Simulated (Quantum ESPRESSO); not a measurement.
Relaxation of cell and atoms of Ta$_{2}$N (part 1 of 4)

System: Ta$_{2}$N (P-3m1, 3 atoms in the cell).
Method: Kohn-Sham DFT of a periodic cell, PBEsol, GBRV 1.5 PBEsol, no spin polarisation (Quantum ESPRESSO 7.5).

The structure derives from a Materials Project entry.

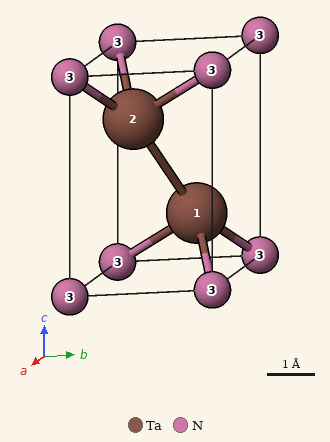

The input geometry (ball-and-stick view of the cell of the calculation, seen slightly off an axis; atoms are numbered from 1 in the order of the input). An atom can appear more than once, as a periodic image. Near neighbours in the periodic cell (some may lie outside the picture): Ta has 3 N at 2.18 Å and 12 Ta at 2.99 to 3.11 Å; N has 6 Ta at 2.18 Å.

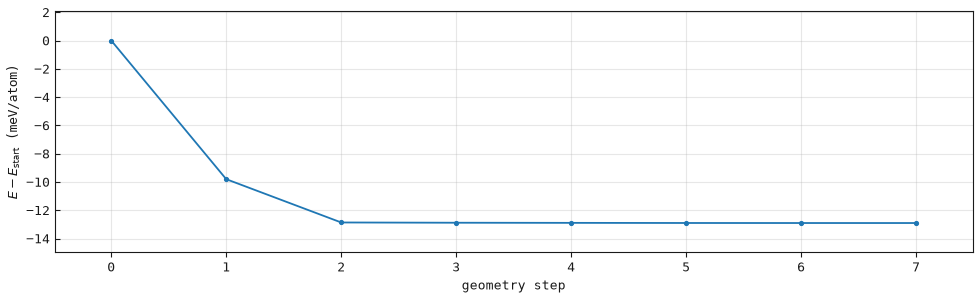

Progress of the relaxation, step by step (steps are counted from 0).

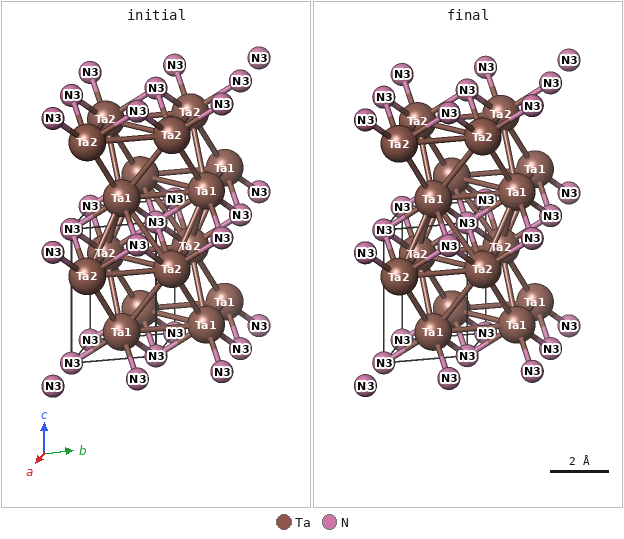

Before (left) and after (right) the relaxation, at one scale (ball-and-stick view of the cell of the calculation, repeated 2 × 2 × 2, seen slightly off an axis). The energy falls by 12.9 meV per atom in 7 geometry steps. Largest force component: 0.27 eV/Å at the start, 0.0013 eV/Å at the end. The atoms keep their places relative to the cell (all moves are under 0.005 Å). The volume changes by −3.2 %, with a = b 3.113 → 3.075 Å (−1.2 %), c 4.870 → 4.833 Å (−0.8 %). Among the contacts that change: Ta1–Ta1 3.113 → 3.075 Å, Ta1–Ta2 3.063 → 3.032 Å, Ta1–N3 2.184 → 2.159 Å. The space group stays P-3m1 (No. 164). (Atoms are counted from 1 in the order of the input.)

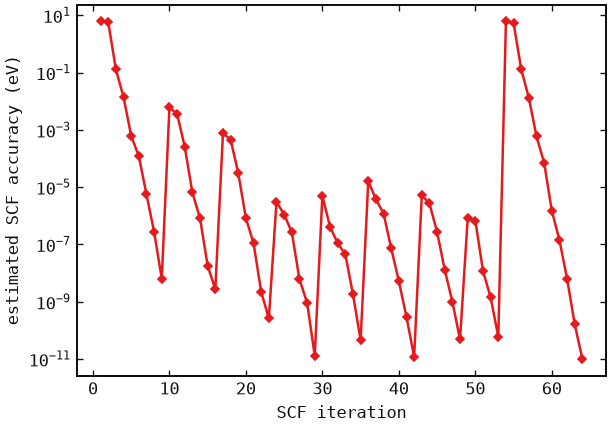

Convergence of the self-consistent field: estimated SCF accuracy against the iteration. The field takes 64 iterations in all.

The input and output of the run follow.

### Input file
```
&CONTROL
  calculation = 'vc-relax'
  prefix = 'pwscf'
  outdir = './tmp'
  pseudo_dir = './pseudo'
  tprnfor = .true.
  tstress = .true.
  disk_io = 'low'
  nstep = 40
  forc_conv_thr = 0.0004
  etot_conv_thr = 1d-05
/
&SYSTEM
  ibrav = 0
  nat = 3
  ntyp = 2
  ecutwfc = 64
  ecutrho = 515
  nbnd = 23
  occupations = 'smearing'
  smearing = 'fd'
  degauss = 0.00367493
/
&ELECTRONS
  conv_thr = 6d-10
  electron_maxstep = 120
  mixing_beta = 0.5
/
&IONS
  ion_dynamics = 'bfgs'
/
&CELL
  cell_dynamics = 'bfgs'
  press = 0
  press_conv_thr = 0.3
/
ATOMIC_SPECIES
Ta   180.9479 ta_pbesol_v1.uspp.F.UPF
N     14.0070 n_pbesol_v1.2.uspp.F.UPF
CELL_PARAMETERS angstrom
   3.1128615060    0.0000000000    0.0000000000
  -1.5564307530    2.6958171426    0.0000000000
   0.0000000000    0.0000000000    4.8698410000
ATOMIC_POSITIONS angstrom
Ta    -0.0000000002    1.7972114285    1.2404020710
Ta     1.5564307532    0.8986057141    3.6294389290
N      0.0000000000    0.0000000000    0.0000000000
K_POINTS automatic
10 10 6 0 0 0
```

Launch command:
```bash
OMP_NUM_THREADS=1 mpirun -n 2 pw.x -nk 2 -in pw.in > pw.out
```

### Output
```
This program is part of the open-source Quantum ESPRESSO suite
     for quantum simulation of materials; please cite
         "P. Giannozzi et al., J. Phys.:Condens. Matter 21 395502 (2009);
         "P. Giannozzi et al., J. Phys.:Condens. Matter 29 465901 (2017);
         "P. Giannozzi et al., J. Chem. Phys. 152 154105 (2020);
          URL
     in publications or presentations arising from this work. More details at

     Message from routine setup:
     using ibrav=0 with symmetry is DISCOURAGED, use correct ibrav instead

     K-points division:     npool     =       2
     Subspace diagonalization in iterative solution of the eigenvalue problem:
     a serial algorithm will be used

     G-vector sticks info
     --------------------
     sticks:   dense  smooth     PW     G-vecs:    dense   smooth      PW
     Sum        1237     595    187                54463    19001    3091

     Using Slab Decomposition

     bravais-lattice index     =            0
     lattice parameter (alat)  =       5.8825  a.u.
     unit-cell volume          =     275.7793 (a.u.)^3
     number of atoms/cell      =            3
     number of atomic types    =            2
     number of electrons       =        31.00
     number of Kohn-Sham states=           23
     kinetic-energy cutoff     =      64.0000  Ry
     charge density cutoff     =     515.0000  Ry
     scf convergence threshold =      6.0E-10
     mixing beta               =       0.5000
     number of iterations used =            8  plain     mixing
     energy convergence thresh.=      1.0E-05
     force convergence thresh. =      4.0E-04
     press convergence thresh. =      3.0E-01
     Exchange-correlation= SLA  PW   PSX  PSC
                           (   1   4  10   8   0   0   0)
     nstep                     =           40

     celldm(1)=   5.882456  celldm(2)=   0.000000  celldm(3)=   0.000000
     celldm(4)=   0.000000  celldm(5)=   0.000000  celldm(6)=   0.000000

     crystal axes: (cart. coord. in units of alat)
               a(1) = (   1.000000   0.000000   0.000000 )
               a(2) = (  -0.500000   0.866025   0.000000 )
               a(3) = (   0.000000   0.000000   1.564426 )

     reciprocal axes: (cart. coord. in units 2 pi/alat)
               b(1) = (  1.000000  0.577350 -0.000000 )
               b(2) = (  0.000000  1.154701  0.000000 )
               b(3) = (  0.000000 -0.000000  0.639212 )

     PseudoPot. # 1 for Ta read from file:
     ta_pbesol_v1.uspp.F.UPF
     Pseudo is Ultrasoft + core correction, Zval = 13.0
     Generated by new atomic code, or converted to UPF format
     Using radial grid of  921 points,  7 beta functions with:
                l(1) =   0
                l(2) =   0
                l(3) =   1
                l(4) =   1
                l(5) =   2
                l(6) =   2
                l(7) =   3
     Q(r) pseudized with  6 coefficients,  rinner =    1.300   1.300   1.300
                                                       1.300   1.300   1.300
                                                       1.300

     PseudoPot. # 2 for N  read from file:
     n_pbesol_v1.2.uspp.F.UPF
     Pseudo is Ultrasoft + core correction, Zval =  5.0
     Generated by new atomic code, or converted to UPF format
     Using radial grid of  729 points,  4 beta functions with:
                l(1) =   0
                l(2) =   0
                l(3) =   1
                l(4) =   1
     Q(r) pseudized with  8 coefficients,  rinner =    0.900   0.900   0.900

     atomic species   valence    mass     pseudopotential
     Ta               13.00   180.94790     Ta( 1.00)
     N                 5.00    14.00700     N ( 1.00)

     12 Sym. Ops., with inversion, found

   Cartesian axes

     site n.     atom                  positions (alat units)
         1        Ta     tau(   1) = (  -0.0000000   0.5773503   0.3984765  )
         2        Ta     tau(   2) = (   0.5000000   0.2886751   1.1659494  )
         3        N      tau(   3) = (   0.0000000   0.0000000   0.0000000  )

     number of k points=    72  Fermi-Dirac smearing, width (Ry)=  0.0037
                       cart. coord. in units 2pi/alat
        k(    1) = (   0.0000000   0.0000000   0.0000000), wk =   0.0033333
        k(    2) = (   0.0000000   0.0000000   0.1065354), wk =   0.0066667
        k(    3) = (   0.0000000   0.0000000   0.2130707), wk =   0.0066667
        k(    4) = (   0.0000000   0.0000000  -0.3196061), wk =   0.0033333
        k(    5) = (   0.0000000   0.1154701   0.0000000), wk =   0.0200000
        k(    6) = (   0.0000000   0.1154701   0.1065354), wk =   0.0200000
        k(    7) = (   0.0000000   0.1154701   0.2130707), wk =   0.0200000
        k(    8) = (   0.0000000   0.1154701  -0.3196061), wk =   0.0200000
        k(    9) = (   0.0000000   0.2309401   0.0000000), wk =   0.0200000
        k(   10) = (   0.0000000   0.2309401   0.1065354), wk =   0.0200000
        k(   11) = (   0.0000000   0.2309401   0.2130707), wk =   0.0200000
        k(   12) = (   0.0000000   0.2309401  -0.3196061), wk =   0.0200000
        k(   13) = (   0.0000000   0.3464102   0.0000000), wk =   0.0200000
        k(   14) = (   0.0000000   0.3464102   0.1065354), wk =   0.0200000
        k(   15) = (   0.0000000   0.3464102   0.2130707), wk =   0.0200000
        k(   16) = (   0.0000000   0.3464102  -0.3196061), wk =   0.0200000
        k(   17) = (   0.0000000   0.4618802   0.0000000), wk =   0.0200000
        k(   18) = (   0.0000000   0.4618802   0.1065354), wk =   0.0200000
        k(   19) = (   0.0000000   0.4618802   0.2130707), wk =   0.0200000
        k(   20) = (   0.0000000   0.4618802  -0.3196061), wk =   0.0200000
        k(   21) = (   0.0000000  -0.5773503   0.0000000), wk =   0.0100000
        k(   22) = (   0.0000000  -0.5773503   0.1065354), wk =   0.0200000
        k(   23) = (   0.0000000  -0.5773503   0.2130707), wk =   0.0200000
        k(   24) = (   0.0000000  -0.5773503  -0.3196061), wk =   0.0100000
        k(   25) = (   0.1000000   0.1732051   0.0000000), wk =   0.0200000
        k(   26) = (   0.1000000   0.1732051   0.1065354), wk =   0.0400000
        k(   27) = (   0.1000000   0.1732051   0.2130707), wk =   0.0400000
        k(   28) = (   0.1000000   0.1732051  -0.3196061), wk =   0.0200000
        k(   29) = (   0.1000000   0.2886751   0.0000000), wk =   0.0400000
        k(   30) = (   0.1000000   0.2886751   0.1065354), wk =   0.0400000
        k(   31) = (   0.1000000   0.2886751   0.2130707), wk =   0.0400000
        k(   32) = (   0.1000000   0.2886751  -0.3196061), wk =   0.0400000
        k(   33) = (   0.1000000   0.4041452   0.0000000), wk =   0.0400000
        k(   34) = (   0.1000000   0.4041452   0.1065354), wk =   0.0400000
        k(   35) = (   0.1000000   0.4041452   0.2130707), wk =   0.0400000
        k(   36) = (   0.1000000   0.4041452  -0.3196061), wk =   0.0400000
        k(   37) = (   0.1000000   0.5196152   0.0000000), wk =   0.0400000
        k(   38) = (   0.1000000   0.5196152   0.1065354), wk =   0.0400000
        k(   39) = (   0.1000000   0.5196152   0.2130707), wk =   0.0400000
        k(   40) = (   0.1000000   0.5196152  -0.3196061), wk =   0.0400000
        k(   41) = (   0.2000000   0.3464102   0.0000000), wk =   0.0200000
        k(   42) = (   0.2000000   0.3464102   0.1065354), wk =   0.0400000
        k(   43) = (   0.2000000   0.3464102   0.2130707), wk =   0.0400000
        k(   44) = (   0.2000000   0.3464102  -0.3196061), wk =   0.0200000
        k(   45) = (   0.2000000   0.4618802   0.0000000), wk =   0.0400000
        k(   46) = (   0.2000000   0.4618802   0.1065354), wk =   0.0400000
        k(   47) = (   0.2000000   0.4618802   0.2130707), wk =   0.0400000
        k(   48) = (   0.2000000   0.4618802  -0.3196061), wk =   0.0400000
        k(   49) = (   0.2000000   0.5773503   0.0000000), wk =   0.0200000
        k(   50) = (   0.2000000   0.5773503   0.1065354), wk =   0.0400000
        k(   51) = (   0.2000000   0.5773503   0.2130707), wk =   0.0400000
        k(   52) = (   0.2000000   0.5773503  -0.3196061), wk =   0.0200000
        k(   53) = (   0.3000000   0.5196152   0.0000000), wk =   0.0200000
        k(   54) = (   0.3000000   0.5196152   0.1065354), wk =   0.0400000
        k(   55) = (   0.3000000   0.5196152   0.2130707), wk =   0.0400000
        k(   56) = (   0.3000000   0.5196152  -0.3196061), wk =   0.0200000
        k(   57) = (   0.0000000   0.1154701  -0.1065354), wk =   0.0200000
        k(   58) = (   0.0000000   0.1154701  -0.2130707), wk =   0.0200000
        k(   59) = (   0.0000000   0.2309401  -0.1065354), wk =   0.0200000
        k(   60) = (   0.0000000   0.2309401  -0.2130707), wk =   0.0200000
        k(   61) = (   0.0000000   0.3464102  -0.1065354), wk =   0.0200000
        k(   62) = (   0.0000000   0.3464102  -0.2130707), wk =   0.0200000
        k(   63) = (   0.0000000   0.4618802  -0.1065354), wk =   0.0200000
        k(   64) = (   0.0000000   0.4618802  -0.2130707), wk =   0.0200000
        k(   65) = (  -0.1000000   0.2886751  -0.1065354), wk =   0.0400000
        k(   66) = (  -0.1000000   0.2886751  -0.2130707), wk =   0.0400000
        k(   67) = (  -0.1000000   0.4041452  -0.1065354), wk =   0.0400000
        k(   68) = (  -0.1000000   0.4041452  -0.2130707), wk =   0.0400000
        k(   69) = (  -0.1000000   0.5196152  -0.1065354), wk =   0.0400000
        k(   70) = (  -0.1000000   0.5196152  -0.2130707), wk =   0.0400000
        k(   71) = (  -0.2000000   0.4618802  -0.1065354), wk =   0.0400000
        k(   72) = (  -0.2000000   0.4618802  -0.2130707), wk =   0.0400000

     Dense  grid:    54463 G-vectors     FFT dimensions: (  45,  45,  72)

     Smooth grid:    19001 G-vectors     FFT dimensions: (  30,  30,  48)

     Initial potential from superposition of free atoms

     starting charge      30.9980, renormalised to      31.0000

     negative rho (up, down):  1.883E-01 0.000E+00
     Starting wfcs are   30 randomized atomic wfcs

     Self-consistent Calculation

     iteration #  1     ecut=    64.00 Ry     beta= 0.50
     Davidson diagonalization with overlap
     ethr =  1.00E-02,  avg # of iterations =  2.0

     negative rho (up, down):  1.933E-01 0.000E+00

     total energy              =    -303.63397336 Ry
     estimated scf accuracy    <       0.44669760 Ry

     iteration #  2     ecut=    64.00 Ry     beta= 0.50
     Davidson diagonalization with overlap
     ethr =  1.44E-03,  avg # of iterations =  2.5

     negative rho (up, down):  1.951E-01 0.000E+00

     total energy              =    -303.72594296 Ry
     estimated scf accuracy    <       0.42446163 Ry

     iteration #  3     ecut=    64.00 Ry     beta= 0.50
     Davidson diagonalization with overlap
     ethr =  1.37E-03,  avg # of iterations =  2.0

     negative rho (up, down):  1.971E-01 0.000E+00

     total energy              =    -303.80345422 Ry
     estimated scf accuracy    <       0.00982554 Ry

     iteration #  4     ecut=    64.00 Ry     beta= 0.50
     Davidson diagonalization with overlap
     ethr =  3.17E-05,  avg # of iterations =  2.7

     negative rho (up, down):  1.994E-01 0.000E+00

     total energy              =    -303.80484597 Ry
     estimated scf accuracy    <       0.00103151 Ry

     iteration #  5     ecut=    64.00 Ry     beta= 0.50
     Davidson diagonalization with overlap
     ethr =  3.33E-06,  avg # of iterations =  2.8

     negative rho (up, down):  1.997E-01 0.000E+00

     total energy              =    -303.80490639 Ry
     estimated scf accuracy    <       0.00004592 Ry

     iteration #  6     ecut=    64.00 Ry     beta= 0.50
     Davidson diagonalization with overlap
     ethr =  1.48E-07,  avg # of iterations =  2.1

     negative rho (up, down):  1.998E-01 0.000E+00

     total energy              =    -303.80491648 Ry
     estimated scf accuracy    <       0.00000885 Ry

     iteration #  7     ecut=    64.00 Ry     beta= 0.50
     Davidson diagonalization with overlap
     ethr =  2.85E-08,  avg # of iterations =  2.0

     negative rho (up, down):  1.998E-01 0.000E+00

     total energy              =    -303.80491828 Ry
     estimated scf accuracy    <       0.00000041 Ry

     iteration #  8     ecut=    64.00 Ry     beta= 0.50
     Davidson diagonalization with overlap
     ethr =  1.31E-09,  avg # of iterations =  2.0

     negative rho (up, down):  1.998E-01 0.000E+00

     total energy              =    -303.80491836 Ry
     estimated scf accuracy    <       0.00000002 Ry

     iteration #  9     ecut=    64.00 Ry     beta= 0.50
     Davidson diagonalization with overlap
     ethr =  4.88E-11,  avg # of iterations =  2.1

     negative rho (up, down):  1.998E-01 0.000E+00

     End of self-consistent calculation

          k = 0.0000 0.0000 0.0000 (  2417 PWs)   bands (ev):
```

Timing: the PBEsol cell relaxation behind this (3 atoms in its input) took 6.2 min (wall time) on 2 MPI ranks of Intel Xeon at 2.7 GHz. The host was shared, so the time is rough.
